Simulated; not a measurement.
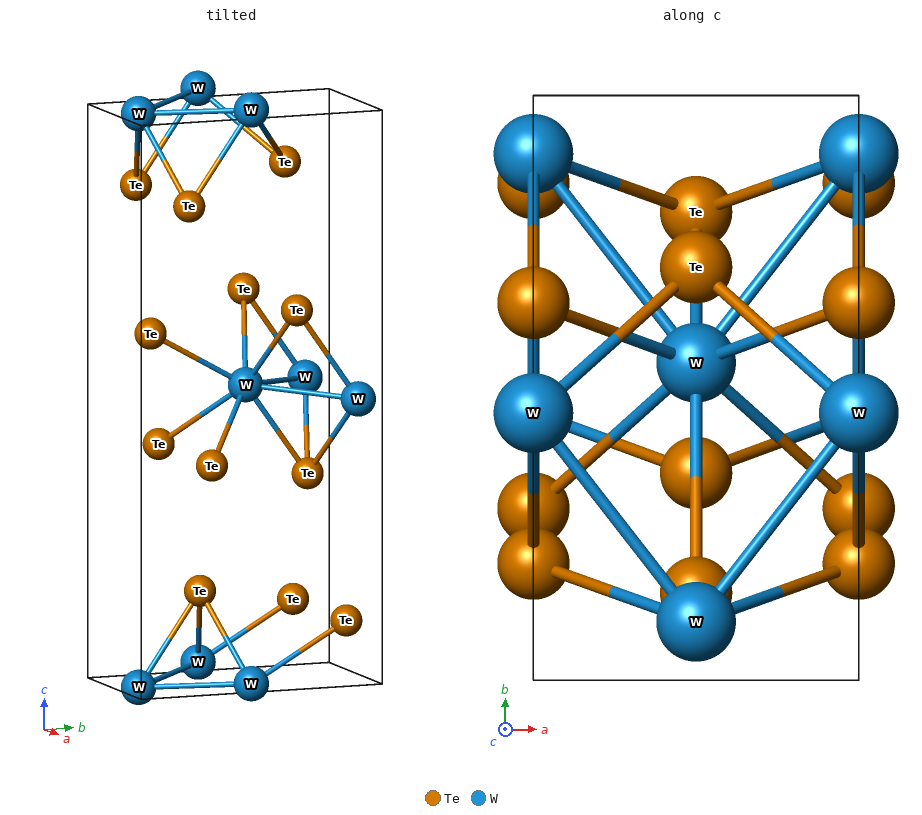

View slightly off an axis and along the c axis, drawn as a ball-and-stick model. The conventional unit cell is outlined; an atom on or near a face, edge or corner is repeated at each equivalent position.

The box has a = 3.42 Å, b = 6.15 Å, c = 13.78 Å, α = 90.00°, β = 90.00°, γ = 90.00°.

Bonding distances used: Te–W up to 3.46 Å, W–W up to 2.98 Å (cut-off distances).

Q: Work out the formula from the picture.

A: Te₂W. The cell holds 8 Te, 4 W, counting shared atoms by their share.

Q: Which space group does it belong to?

A: Pmn2_1 (No. 31).

Q: What is the coordination of W?

A: Six Te and two W (about 2.7 to 2.8 Å to Te, 2.8 Å to W). Not all metal-metal contacts are counted.

Q: How many neighbours does Te have, and of what kind?

A: Three W in a trigonal pyramidal arrangement at about 2.7 to 2.8 Å.

Q: Describe the bonded network.

A: The bonds build Te2W layers parallel to (001).

The structure comes from a structure as deposited in the Crystallography Open Database. The cell was then strained or its atoms displaced on purpose. The atoms were relaxed in a fixed cell with DFT, PBE, plane-wave PAW, scalar-relativistic, frozen cores.

At this level of theory the cell isn't at rest (compressed, at 6 GPa), so its distances can differ from those at equilibrium, the more so the softer the solid.

Timing: the run behind this (12 atoms in its input) took 3 min of wall time on 4 threads of Intel Xeon Platinum 8259CL (Skylake/Cascade Lake), with a peak memory of 2.1 GiB. Launch command: `dft run input.yaml --threads 4 --pin off --max-ram 8192MiB --backend cpu --events-out ev --progress --plain --runs-dir out`. The host was shared, and the program was a development build.
